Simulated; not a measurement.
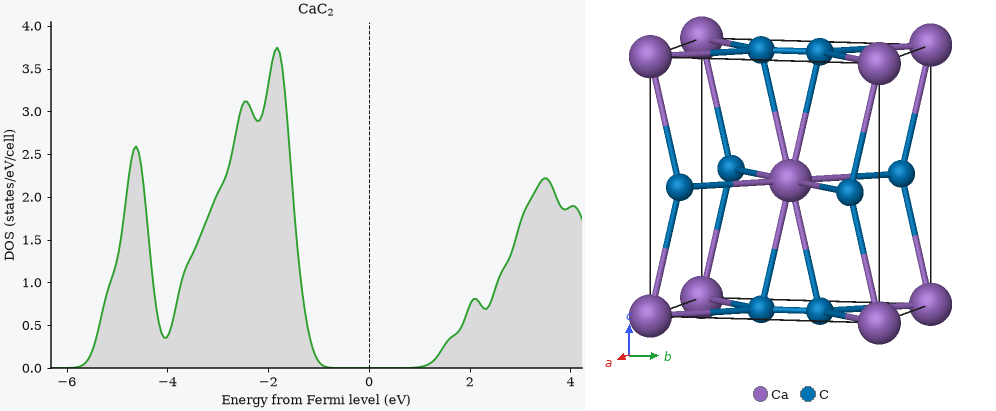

Density of states, beside the structure. Energies are counted from the Fermi level, put mid-gap where there is a gap. The curve is built from the levels of the k mesh with Gaussians 0.4 eV wide, which also blur the band edges.

Calculation on CaC2, space group Immm (No. 71), 3 atoms in the cell.

Level of theory: DFT, PBE, plane waves, PAW, no spin polarisation, 6×6×6 k mesh, 420 eV cutoff.

Q: Is there a gap at the Fermi level, and how wide?

A: There is a gap; over the k points computed it is 2.44 eV (indirect; the smallest direct gap is 2.69 eV).

Q: Where is the tallest peak of the filled states in the window?

A: Within the window shown, the tallest peak of the filled states lies 0.6 eV under the valence-band top, at about 3.7 states per eV and cell.

Q: How wide is the upper valence band?

A: The upper group of valence states starts about 4.2 eV under the valence-band top (which lies at −1.2 eV on this axis), with a gap beneath it; it holds about 8 electrons a cell.

The atoms aren't at rest in this cell (largest force 0.6 eV/Å), so the relaxed material can differ.

Run time: the PBE single point behind this (3 atoms in its input) took 1.3 s (wall time) on 4 threads of Arm Neoverse N1. The command was `dft run input.yaml --threads 4 --pin off --max-ram 4608MiB --backend cpu --events-out ev --progress --plain --runs-dir out`. The host was shared, so the time is rough. The program was a development build.
